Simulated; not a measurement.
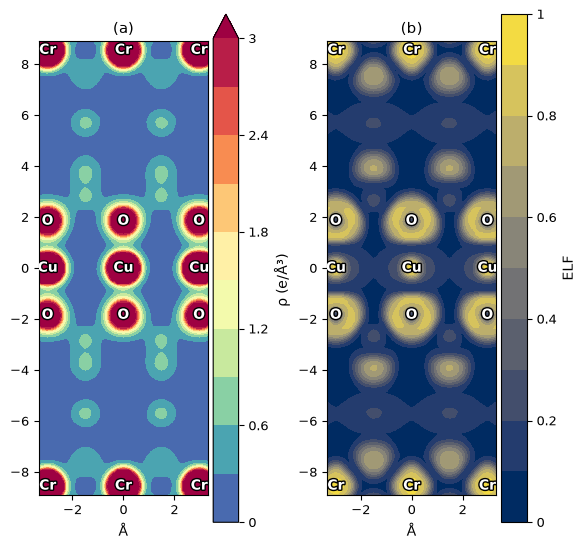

Figure 1: CrCuO₂. (a) valence electron density; (b) ELF on the (010) plane of the conventional cell.

Space group R-3m; spin-polarised.

Theory: Kohn-Sham DFT of a periodic cell, HSE03, built-in PAW.

Core electrons are frozen (PAW), and the valence fields are smoothed inside the atomic spheres.

The calculation's input:

```
crystal:
  lattice:
    - [1.4867, 0.8583466452, 5.7]
    - [-1.4867, 0.8583466452, 5.7]
    - [0.0, -1.7166932904, 5.7]
  atoms:
    - { symbol: Cu, position: [0.0, 0.0, 0.0], spin: 0.6 }
    - { symbol: Cr, position: [0.5, 0.5, 0.5], spin: 3.0 }
    - { symbol: O, position: [0.89208, 0.89208, 0.89208] }
    - { symbol: O, position: [0.10792, 0.10792, 0.10792] }
hamiltonian:
  xc: { exchange: pbe, correlation: pbe, exx: { coeff: 0.25, omega: 0.3 } }
  pseudopotentials: { kind: paw }
magnetization:
  spin_polarized: true
kpoints:
  mp_grid: { grid: [5, 5, 5] }
  band_path:
    path:
      - [[0.0, 0.0, 0.0], [0.5, 0.0, 0.0], [0.5, 0.1817843226, -0.1817843226]]
      - [[0.8182156774, 0.5, 0.1817843226], [0.5, 0.5, 0.5], [0.0, 0.0, 0.0], [0.3408921613, 0.0, -0.3408921613]]
      - [[0.6591078387, 0.3408921613, 0.0], [0.5, 0.5, 0.0], [0.6591078387, 0.6591078387, 0.1817843226], [0.5, 0.5, 0.5]]
      - [[0.5, 0.0, 0.0], [0.8182156774, 0.3408921613, 0.3408921613]]
    npoints: 4
scf:
  occupations: { method: fermi_dirac, width: 0.05 }
  n_extra_bands: 10
output:
  forces: true
  stress: true
  eigenvalues: true
  fatbands: false
  write_density: true
  write_potential: true
  elf: true
  volumetric_format: npy
```

Command:

```sh
dft run input.yaml --threads 2 --pin off --max-ram 5632MiB --backend cpu --events-out ev --progress --plain --runs-dir out
```

Below, planes, directions and counts refer to the conventional cell (a = 2.97 Å, b = 2.97 Å, c = 17.10 Å, α = 90.00°, β = 90.00°, γ = 120.00°).

Question: Describe what can be read from this map.

Answer: The section cuts through Cu, Cr and O sites.
Atoms just off the plane (Cu, 0.9 Å away, Cr, 0.9 Å away and O, 0.9 Å away) can leave unmarked features too.
Cu–O (1.85 Å): ρ at the midpoint is about 0.83 e/Å³; the ELF peaks at about 0.85 in the valence shell of O, 0.6 Å from its nucleus, and is about 0.25 at the midpoint; no localised pair shows between them.
Between the atoms the lowest density in this plane is 0.04 e/Å³.
The features right at Cu and Cr lie inside the PAW spheres, where the map follows smoothed inner orbitals and isn't to be read closely.

Run time: the HSE03 band structure behind this (4 atoms in its input) took 25 min on 2 threads of Intel Xeon at 2.5 GHz (Skylake/Cascade Lake), with a peak memory of 1.5 GiB. The host was shared, so the time is rough. The program was a development build.
